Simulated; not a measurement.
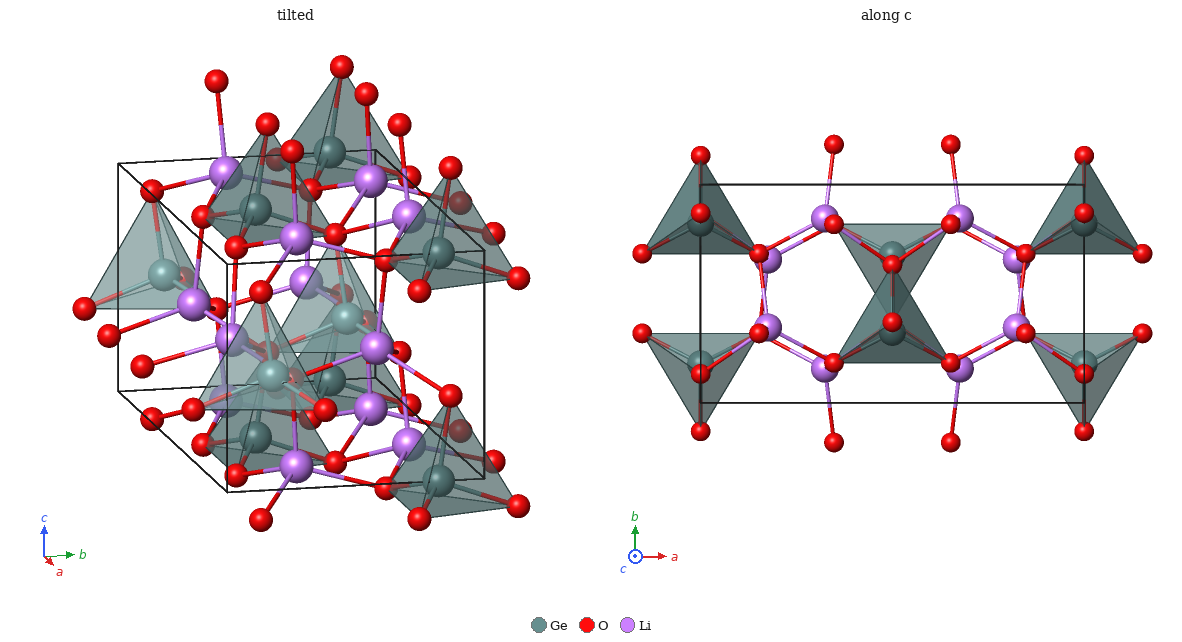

A polyhedral picture of a crystal structure, seen slightly off an axis and along the c axis. One conventional unit cell is framed, with atoms on its boundary repeated. Some neighbours outside the box are added. Cell: a = 9.78 Å, b = 5.56 Å, c = 4.92 Å, α = 90.00°, β = 90.00°, γ = 90.00°.

The model is a structure as deposited in the Crystallography Open Database, scaled to 104.6 % of the listed volume; its atoms and cell weren't optimised. It was the input of a calculation with the program.

> Summary of the structure:

Formula: Li2GeO3. The symmetry is that of Cmc2_1 (No. 36), on a base-centred orthorhombic lattice. The cell holds 24 atoms (8 Li, 4 Ge, 12 O), Z = 4. The polyhedra are GeO4 tetrahedra; they share corners. Ge is linked to four O in a distorted tetrahedral arrangement at about 1.7 to 1.8 Å. Each Li atom is coordinated by four O in a distorted tetrahedral arrangement at about 2.0 to 2.2 Å. O takes two kinds of site: 4a with two Ge and two Li in a distorted tetrahedral arrangement (about 1.8 Å to Ge, 2.2 Å to Li); 8b with three Li and one Ge in a distorted tetrahedral arrangement (about 2.0 Å to Li, 1.7 Å to Ge). With all bonds counted the structure is a three-dimensional framework. Leaving out the bonds to Li, what remains is GeO3 chains along [001].

Electronic-structure method: DFT, PAW plane waves, LDA. Parameters: a plane-wave cutoff of 420 eV, k-points about 0.26 Å⁻¹ apart, Fermi-Dirac smearing of 0.058 eV, no spin polarisation.

> Is the electronic structure metallic or gapped?

An insulator at this level, with a gap of 3.50 eV on the k-mesh.

> What are the atomic charges by Bader's partition?

Li +0.88 e; Ge +2.23 e; O -1.36 to -1.28 e.

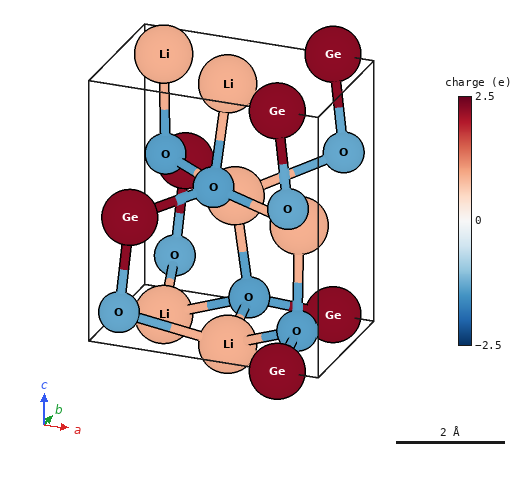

The atoms coloured by those charges. The run's cell of 12 atoms is drawn, so axes and origin can differ from the first picture.

> Is the structure in equilibrium?

No. The largest force is 0.44 eV/Å, on O. The pressure is -8.0 GPa, so the cell would contract.

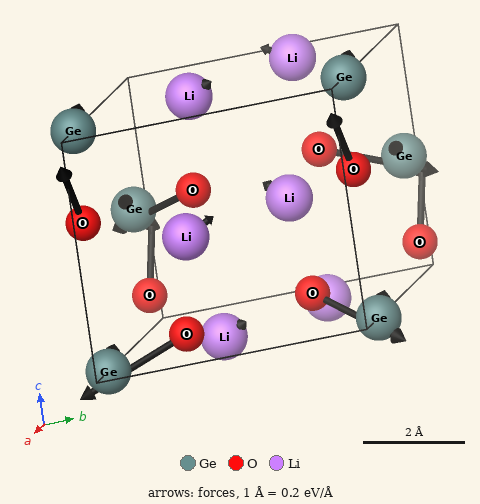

The forces as arrows. The run's cell of 12 atoms is drawn, so axes and origin can differ from the first picture.

Time and hardware: the run behind this (12 atoms in its input) needed 2.4 min (wall time) on one thread (processor not recorded). The program was a development build.
